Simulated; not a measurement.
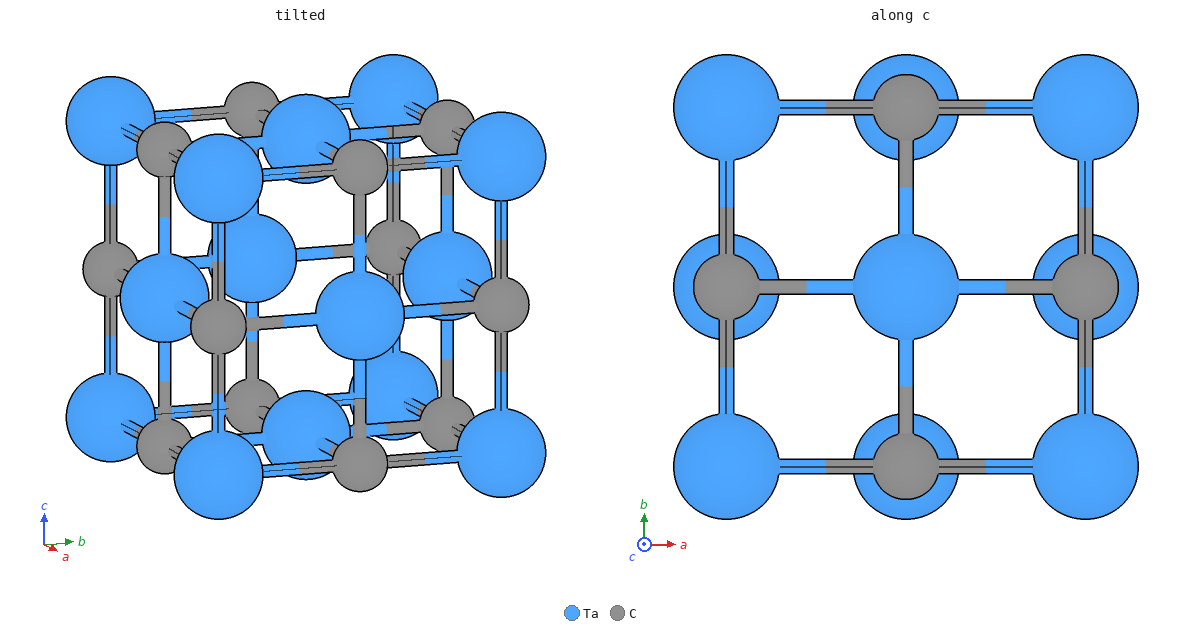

Figure: ball-and-stick view slightly off an axis and along the c axis. The box is the conventional unit cell; atoms on or close to its faces, edges and corners are drawn wherever they repeat. Cell: a = 4.44 Å, b = 4.44 Å, c = 4.44 Å, α = 90.00°, β = 90.00°, γ = 90.00°.

Provenance: a structure listed in the Materials Project. Earlier steps of the study, as a rule a relaxation of our own, may have changed the cell and positions, so they can lie some per cent off the listed ones. The program was used for an electronic-structure calculation on it.

> Caption:

Chemical formula Ta$_{4}$C$_{3}$. The atoms follow space group Pm-3m (No. 221); the Bravais lattice is primitive cubic. The cell comprises 1 formula unit: 4 Ta, 3 C. C bonds to six Ta in an octahedral arrangement at about 2.2 Å. Ta takes two kinds of site: 3c with four C in a square planar arrangement at about 2.2 Å; 1a with six C in an octahedral arrangement at about 2.2 Å. Some metal-metal contacts may not be counted. The bonds build a three-dimensional framework.

All computed values are from the program, DFT PBE, scalar-relativistic, plane waves, PAW. Settings: E_cut = 420 eV, k-point mesh 8×8×8, Gaussian smearing of 0.1 eV, no spin polarisation.

> What does the calculation say: metal or gapped?

No gap: in this calculation bands cross the Fermi level.

> How are the electrons shared out in a Bader analysis?

Ta +1.29 to +1.97 e; C -1.94 e.

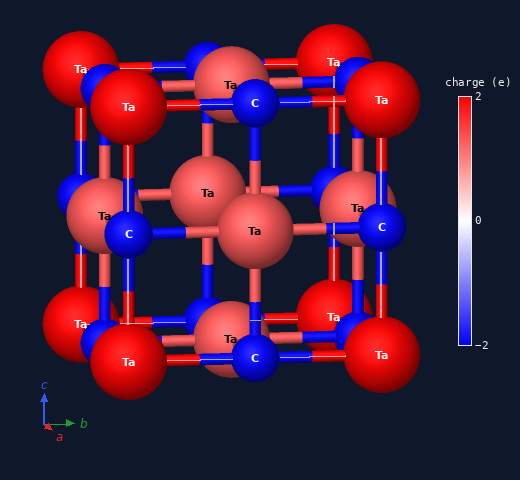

The atoms coloured by those charges. The run's cell of 7 atoms is drawn.

> Is this the optimised geometry for these settings?

Yes. All forces vanish to within 0.01 eV/Å. The pressure is 0.0 GPa, close to zero.

Time and hardware: the PBE single point behind this (7 atoms in its input) took 77 s of wall time on one thread of Arm Neoverse V2, with a peak memory of 0.45 GiB. Launch command: `dft run input.yaml --threads 1 --pin off --max-ram 2560MiB --backend cpu --events-out ev --progress --plain --runs-dir out`. The host was shared, and the program was a development build.
